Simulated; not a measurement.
Run report: Mn3Sn, geometry relaxation (part 2 of 2)

Continued. System: Mn3Sn (P6₃/mmc, 8 atoms in the cell). Method: DFT PBE, scalar-relativistic, plane waves, PAW, spin-polarised; cutoff 420 eV, 6×6×8 k-mesh, Gaussian smearing of 0.1 eV, collinear spins. The structure derives from an entry of the Crystallography Open Database. It belongs to a series of runs on one base structure; here: volume × 0.94, shape and atoms relaxed.

Geometry of the input (Å; fractional positions):
```
5.4942  0.0000  0.0000
-2.7471  4.7581  0.0000
0.0000  0.0000  4.3317
Mn 0.8511  0.7021  0.2500
Mn 0.1489  0.8511  0.7500
Mn 0.2979  0.1489  0.2500
Mn 0.1489  0.2979  0.7500
Mn 0.8511  0.1489  0.2500
Mn 0.7021  0.8511  0.7500
Sn 0.3333  0.6667  0.2500
Sn 0.6667  0.3333  0.7500
```

```
basis re-selected at this cell: Δ(F+E_penalty+E_count) = -9.034e-6 eV, ΔP = +0.000 GPa vs the last step (what re-selecting the basis moved, of the pressure what is left beyond the Pulay correction that the steps carried, after the strain that the cell walked since its last selection, with what the two solves' SCF thresholds leave and, on support functions, any second-order correction that the steps lacked; it is no measure of the basis error at this ecutwfc). This SCF's stress stands 1.83e-2 GPa from its target on what of the cell is left free (relax.cell.stress_tol is 1.00e-1 GPa) and its largest allowed force component is 1.02e-4 eV/Å (relax.f_tol is 1.00e-2 eV/Å): within both
WARN: an SCF from ferrimagnetic starting moments (-3.24, 3.24, -3.24, 3.24, -3.24, 3.24, -0.14, -0.14 Bohr magnetons, atom by atom) was not made, by what the run has read of turns of its moments that order reads lower: the deck asks for what bars it, or types moments that do (magnetization.spin_polarized, in the input reference, names some of the keys), or the run goes by scf.lower_state_search: light, the default, which as a rule tries one only behind a close that has lost an order of both signs, or on which an open d or half-filled 4f shell of a PAW file has lost a moment that was set nearer to Hund's than to what is left; or, under a Hubbard U, one that names an f shell that the input leaves bare beside given moments, or a larger moment for a shell of low spin that is given one. standard, with a start from the atoms, tries one behind each close (in a relaxation, ahead of its steps or at their end). To set out from that order, type those moments (crystal.atoms[].spin; where shells were raised to Hund's moment, beside crystal.symmetry.detect: false) under scf.lower_state_search: light. The bands of the close that named these starting moments, or of the one ahead of a search that led to it (under cold or Methfessel-Paxton smearing those of the Gaussian ahead of it) read a cost of -50.99 meV for the turn to them, carried on from a small turn (-50.99 by the pairs of d shells alone)
SCF converged after 5 iterations
Magnetization: 10.5212 μB (64.2606 up, 53.7394 down)
Absolute magnetization: 11.1416 μB (∫|ρ↑−ρ↓|, with the PAW one-centre terms)
Spin contamination: 0.1763 ħ² per cell (⟨S²⟩ above its minimum at these occupations)
Per-site moments (μB) at R_I (Å): [(1.7251686992874378, 1.0183313970350791), (1.7251686992874395, 1.0183313970350791), (1.7251686992874389, 1.0183313970350791), (1.7251686992874384, 1.0183313970350791), (1.7251686992874395, 1.0183313970350794), (1.7251686992874389, 1.0183313970350794), (-0.07442078013642245, 1.1341247724859869), (-0.0744207801364229, 1.1341247724859869)]
Free energy (F): -35440.250719 eV
Harris-Foulkes:  -35440.250719 eV  (|F-HF|=1.46e-11)
Internal energy: -35440.218636 eV  (E = F + TS)
E sigma→0 (E₀):  -35440.234678 eV
Entropy (-TS):   -0.032083 eV (-4.010 meV/atom)
Fermi energy:    16.836802 eV
--- Per-component energies (eV) ---
  E_band       = -1214.697836
  E_kinetic    = 2219.817446
  E_local      = -12278.576860  (includes V_loc(G=0)·N_el)
  E_nonlocal   = 1388.143189
  E_hartree    = 5523.723749
  E_xc         = -1450.400013
  E_vxc        = -1070.612141  (∫ρ·V_xc dr)
  E_paw        = -16083.349320  (= ΣΔE_a)
  E_vpaw       = -2520.916607  (= ΣTr[D̂ρ^β])
  E_aug_tail   = -0.000058  (compensation charges beyond the density's cutoff)
  E_ewald      = -14759.576768
  E_smearing   = -0.032083  (= −TS)
  E_closure    = 0.000000  (closes the sum)
  Σ components = -35440.250719   (vs F -35440.250719, Δ=0.00e0)
--- Forces (eV/Å), atoms counted from 1 ---
  atom   1  Mn     0.00000000     0.00010223     0.00000000
  atom   2  Mn    -0.00008853     0.00005112    -0.00000000
  atom   3  Mn    -0.00008853    -0.00005112     0.00000000
  atom   4  Mn    -0.00000000    -0.00010223    -0.00000000
  atom   5  Mn     0.00008853    -0.00005112     0.00000000
  atom   6  Mn     0.00008853     0.00005112    -0.00000000
  atom   7  Sn    -0.00000000     0.00000000     0.00000000
  atom   8  Sn     0.00000000    -0.00000000    -0.00000000
  max |Σ_I F_I| component: 1.79e-17 eV/Å
--- Stress (GPa, compression-positive) ---
       -3.040181       0.000000       0.000000
        0.000000      -3.040181       0.000000
        0.000000       0.000000      -3.012720
  P = ⅓ Tr σ = -3.0310 GPa (-30.310 kbar)
--- Band table (eV; the first three rows and the last of 70) ---
  k-point 0 ↑: bands = ["-62.9160", "-62.8592", "-62.8592", "-62.8580", "-62.8307", "-62.8307", "-31.8152", "-31.7681", "-31.7597", "-31.7597", "-31.7438", "-31.7313", "-31.7313", "-31.6537", "-31.6460", "-31.6460", "-31.5559", "-31.4931", "-31.4931", "-31.4857", "-31.4857", "-31.4818", "-31.4818", "-31.4313", "-4.2125", "-4.2105", "-4.2105", "-4.2011", "-4.2011", "-4.1997", "-4.1997", "-4.1857", "-4.1561", "-4.1561", "6.2612", "9.4169", "12.6585", "12.9601", "12.9601", "13.1051", "13.1203", "13.1203", "13.6424", "13.9105", "13.9105", "14.4724", "14.4724", "14.6644", "14.7601", "14.9647", "15.2672", "15.3141", "15.3141", "15.4759", "15.4759", "16.0439", "16.0439", "16.2590", "16.2590", "16.3248", "16.3248", "16.4574", "16.4574", "16.8124", "17.0991", "17.3848", "17.6177", "17.7848", "18.1345", "18.1345", "18.4334", "18.4334", "19.9920", "21.2240", "23.1520", "23.1520", "23.6979", "24.4651", "24.4651", "25.3839", "25.9211", "25.9211", "26.3110"]
  k-point 1 ↑: bands = ["-62.9138", "-62.8602", "-62.8581", "-62.8581", "-62.8318", "-62.8318", "-31.8141", "-31.7760", "-31.7695", "-31.7695", "-31.7379", "-31.7379", "-31.7260", "-31.6500", "-31.6286", "-31.6286", "-31.5596", "-31.4942", "-31.4942", "-31.4862", "-31.4862", "-31.4810", "-31.4810", "-31.4427", "-4.2117", "-4.2117", "-4.2105", "-4.2105", "-4.2094", "-4.1896", "-4.1896", "-4.1846", "-4.1567", "-4.1567", "6.3841", "9.3489", "12.7660", "12.8928", "12.9902", "12.9902", "13.2039", "13.2039", "13.3391", "13.9591", "13.9591", "14.4498", "14.4498", "14.4807", "14.8877", "15.2329", "15.3423", "15.3979", "15.3979", "15.4011", "15.4011", "16.0124", "16.0124", "16.0914", "16.0914", "16.4177", "16.4177", "16.4663", "16.4663", "16.6987", "17.1016", "17.3896", "17.6094", "17.6608", "18.0731", "18.0731", "18.4341", "18.4341", "20.4841", "20.5492", "22.7480", "22.7480", "23.7736", "23.7736", "24.2510", "24.7954", "26.2941", "26.2941", "27.5320"]
  k-point 2 ↑: bands = ["-62.9075", "-62.8665", "-62.8550", "-62.8550", "-62.8349", "-62.8349", "-31.8109", "-31.7854", "-31.7851", "-31.7851", "-31.7546", "-31.7546", "-31.6882", "-31.6395", "-31.5915", "-31.5915", "-31.5703", "-31.4957", "-31.4957", "-31.4876", "-31.4876", "-31.4829", "-31.4829", "-31.4751", "-4.2179", "-4.2179", "-4.2148", "-4.2148", "-4.2015", "-4.1823", "-4.1795", "-4.1795", "-4.1583", "-4.1583", "6.7428", "9.1141", "12.4728", "12.5329", "13.0866", "13.0866", "13.2523", "13.4111", "13.4111", "14.0980", "14.0980", "14.3945", "14.3945", "14.4362", "14.8388", "15.2112", "15.2112", "15.4848", "15.4848", "15.5621", "15.8894", "15.9424", "15.9424", "16.0076", "16.0076", "16.3363", "16.4019", "16.4019", "16.5207", "16.5207", "17.0689", "17.2860", "17.4470", "17.5858", "17.9265", "17.9265", "18.3650", "18.3650", "19.5910", "21.2186", "22.0977", "22.0977", "22.7856", "22.7856", "23.7849", "26.8001", "27.0093", "27.0093", "28.6491"]
  k-point 34 ↓: bands = ["-60.9411", "-60.9411", "-60.9027", "-60.9027", "-60.8995", "-60.8995", "-29.8804", "-29.8804", "-29.8772", "-29.8772", "-29.8752", "-29.8752", "-29.7099", "-29.7099", "-29.6805", "-29.6805", "-29.6428", "-29.6428", "-29.6411", "-29.6411", "-29.5917", "-29.5917", "-29.5702", "-29.5702", "-4.2274", "-4.2274", "-4.2142", "-4.2142", "-4.2097", "-4.2097", "-4.1962", "-4.1962", "-4.1955", "-4.1955", "8.8741", "8.8741", "11.5455", "11.5455", "12.5353", "12.5353", "14.3899", "14.3899", "15.0365", "15.0365", "15.2376", "15.2376", "15.6224", "15.6224", "15.9449", "15.9449", "16.1328", "16.1328", "16.8516", "16.8516", "16.8792", "16.8792", "17.9529", "17.9529", "18.4155", "18.4155", "18.4912", "18.4912", "18.5959", "18.5959", "18.6828", "18.6828", "18.8457", "18.8457", "18.9055", "18.9055", "20.9147", "20.9147", "22.2126", "22.2126", "22.4962", "22.4962", "25.8899", "25.8899", "26.6225", "26.6225", "27.4480", "27.4480", "28.5505"]
--- Relaxed structure (3 steps of the walk, 3 accepted, 1 SCFs on fresh bases) ---
  F+E_penalty+E_count = -35440.25071914 eV   max|allowed force component| = 1.022e-4 eV/Å   (the final SCF, on the basis selected at the relaxed cell)
  cell:  # Å, volume = 113.2383 Å³
    - [5.489537703673962, -2.884334759643269e-11, -8.543597593782156e-20]
    - [-2.744768851812002, 4.754079106428564, 4.271798796852054e-20]
    - [-6.735994169941674e-20, -1.3507785675721528e-33, 4.339015096099227]
  atoms:
    - { symbol: Mn, position: [0.8500977490947135, 0.700195498189427, 0.25000000000000006] }
    - { symbol: Mn, position: [0.14990225090528647, 0.8500977490947134, 0.7500000000000001] }
    - { symbol: Mn, position: [0.2998045018105733, 0.14990225090528667, 0.25000000000000006] }
    - { symbol: Mn, position: [0.14990225090528664, 0.29980450181057333, 0.7500000000000001] }
    - { symbol: Mn, position: [0.8500977490947133, 0.14990225090528667, 0.25000000000000006] }
    - { symbol: Mn, position: [0.7001954981894267, 0.8500977490947135, 0.7500000000000001] }
    - { symbol: Sn, position: [0.3333333333333333, 0.6666666666666669, 0.25000000000000006] }
    - { symbol: Sn, position: [0.6666666666666669, 0.33333333333333337, 0.7500000000000001] }
--- Löwdin populations: 8 sites ---
  site symbol       q [e]    m [muB]
     0     Mn     14.6554     1.8411
     1     Mn     14.6554     1.8411
     2     Mn     14.6554     1.8411
     3     Mn     14.6554     1.8411
     4     Mn     14.6554     1.8411
     5     Mn     14.6554     1.8411
     6     Sn     14.5566    -0.2364
     7     Sn     14.5566    -0.2364
  spilling = 0.008085 (of n_electrons = 118.000000)
```

Trajectory as extended XYZ (Å, eV, eV/Å), 4 frames, from step=1 to step=4:
```
8
Lattice="5.4942 0.0000 0.0000 -2.7471 4.7581 0.0000 0.0000 0.0000 4.3317" Properties=species:S:1:pos:R:3:forces:R:3 step=1 energy=-35440.24824 pressure_GPa=-2.78
Mn    2.7471    3.3408    1.0829    0.0000  -0.0851   0.0000
Mn   -1.5197    4.0494    3.2488    0.0737  -0.0425   0.0000
Mn    1.2274    0.7086    1.0829    0.0737   0.0425   0.0000
Mn    0.0000    1.4173    3.2488    0.0000   0.0851   0.0000
Mn    4.2668    0.7086    1.0829   -0.0737   0.0425   0.0000
Mn    1.5197    4.0494    3.2488   -0.0737  -0.0425   0.0000
Sn    0.0000    3.1721    1.0829    0.0000   0.0000   0.0000
Sn    2.7471    1.5860    3.2488    0.0000   0.0000   0.0000
8
Lattice="5.4904 0.0000 0.0000 -2.7452 4.7548 0.0000 0.0000 0.0000 4.3377" Properties=species:S:1:pos:R:3:forces:R:3 step=2 energy=-35440.24983 pressure_GPa=-2.89
Mn    2.7452    3.3348    1.0844    0.0000  -0.0539   0.0000
Mn   -1.5154    4.0448    3.2533    0.0467  -0.0270   0.0000
Mn    1.2297    0.7100    1.0844    0.0467   0.0270   0.0000
Mn    0.0000    1.4200    3.2533    0.0000   0.0539   0.0000
Mn    4.2606    0.7100    1.0844   -0.0467   0.0270   0.0000
Mn    1.5154    4.0448    3.2533   -0.0467  -0.0270   0.0000
Sn    0.0000    3.1699    1.0844    0.0000   0.0000   0.0000
Sn    2.7452    1.5849    3.2533    0.0000   0.0000   0.0000
8
Lattice="5.4895 0.0000 0.0000 -2.7448 4.7541 0.0000 0.0000 0.0000 4.3390" Properties=species:S:1:pos:R:3:forces:R:3 step=3 energy=-35440.25071 pressure_GPa=-3.03
Mn    2.7448    3.3288    1.0848    0.0000   0.0001   0.0000
Mn   -1.5104    4.0414    3.2543   -0.0001   0.0001   0.0000
Mn    1.2343    0.7126    1.0848   -0.0001  -0.0001   0.0000
Mn    0.0000    1.4253    3.2543    0.0000  -0.0001   0.0000
Mn    4.2552    0.7126    1.0848    0.0001  -0.0001   0.0000
Mn    1.5104    4.0414    3.2543    0.0001   0.0001   0.0000
Sn    0.0000    3.1694    1.0848    0.0000   0.0000   0.0000
Sn    2.7448    1.5847    3.2543    0.0000   0.0000   0.0000
8
Lattice="5.4895 0.0000 0.0000 -2.7448 4.7541 0.0000 0.0000 0.0000 4.3390" Properties=species:S:1:pos:R:3:forces:R:3 step=4 energy=-35440.25072 pressure_GPa=-3.03
Mn    2.7448    3.3288    1.0848    0.0000   0.0001   0.0000
Mn   -1.5104    4.0414    3.2543   -0.0001   0.0001   0.0000
Mn    1.2343    0.7126    1.0848   -0.0001  -0.0001   0.0000
Mn    0.0000    1.4253    3.2543    0.0000  -0.0001   0.0000
Mn    4.2552    0.7126    1.0848    0.0001  -0.0001   0.0000
Mn    1.5104    4.0414    3.2543    0.0001   0.0001   0.0000
Sn    0.0000    3.1694    1.0848    0.0000   0.0000   0.0000
Sn    2.7448    1.5847    3.2543    0.0000   0.0000   0.0000
```

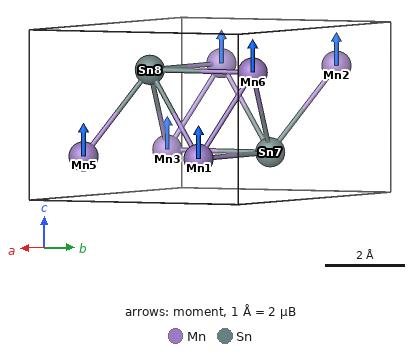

Figure 1. Magnetic moments of the sites as blue arrows (ball-and-stick view of the cell of the calculation, seen at an oblique angle; atoms are numbered from 1 in the order of the input); small moments hardly show. The run is collinear, so the axis drawn is arbitrary. Site moments: all 6 Mn atoms (1.73 μB); Sn7, Sn8 (−0.07 μB). They are counted near the atoms and needn't add up to the moment of the cell.

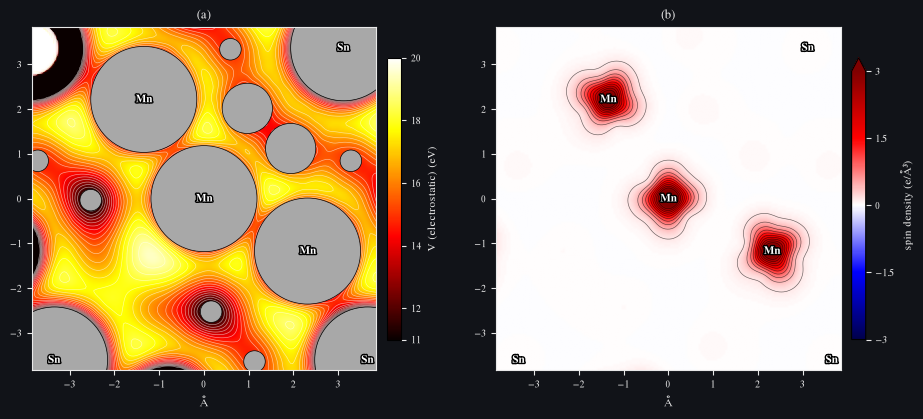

Figure 2. (a) electrostatic potential energy of an electron; (b) spin density on the (111) plane of the conventional cell. Grey discs, where drawn, cover atomic cores. The cell of the calculation (8 atoms) carries 10.5 μB net. Outside the cores the potential energy rises away from the atoms and is highest about 1.7 Å from the nearest atoms; outside the discs it spans about 8 eV, and its zero is arbitrary. In a PAW calculation such maps are meaningful between the atoms, not at the nuclei.

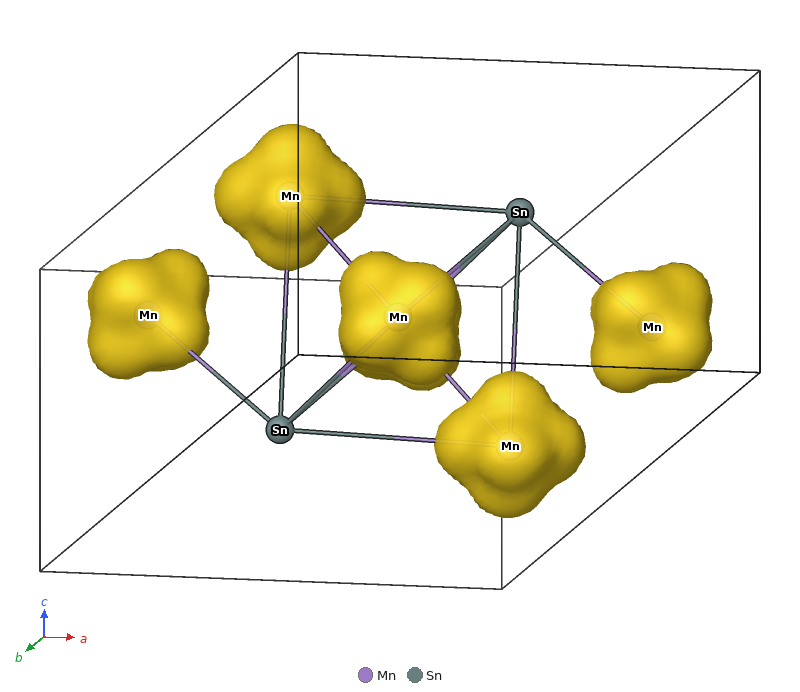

Figure 3. Isosurface of the magnetisation density (up minus down) at +0.2 e/Å³ (yellow), seen at an oblique angle. Sticks mark near contacts. The outline is the cell set on symmetry axes. The cell of the calculation (8 atoms) carries 10.5 μB net.

Summary:

| quantity | value |
| --- | --- |
| outcome | converged |
| space group (tolerance 0.01 Å) | P6₃/mmc (194) |
| electrons treated | 118 |
| free energy | −35440.2507 eV |
| Fermi energy | 16.837 eV |
| gap on the k-point mesh | none (metallic) |
| net moment of the cell | 10.52 μB |
| integrated absolute moment | 11.14 μB |
| pressure | −3.03 GPa |
| final volume | 113.24 Å³ |
| largest force (length of the vector) at the end | under 0.001 eV/Å |
| final cell | a = 5.490 Å, b = 5.490 Å, c = 4.339 Å, α = 90.00°, β = 90.00°, γ = 120.00° |
| hardware | 2 threads of Arm Neoverse V2, 24 GiB of memory available, shared host |
| wall time | 1.7 min (CPU time 3.3 min) |
| peak memory | 0.8 GiB |

Notes:

The electronic state found may not be the lowest one. The program warns: another magnetic order may lie lower.
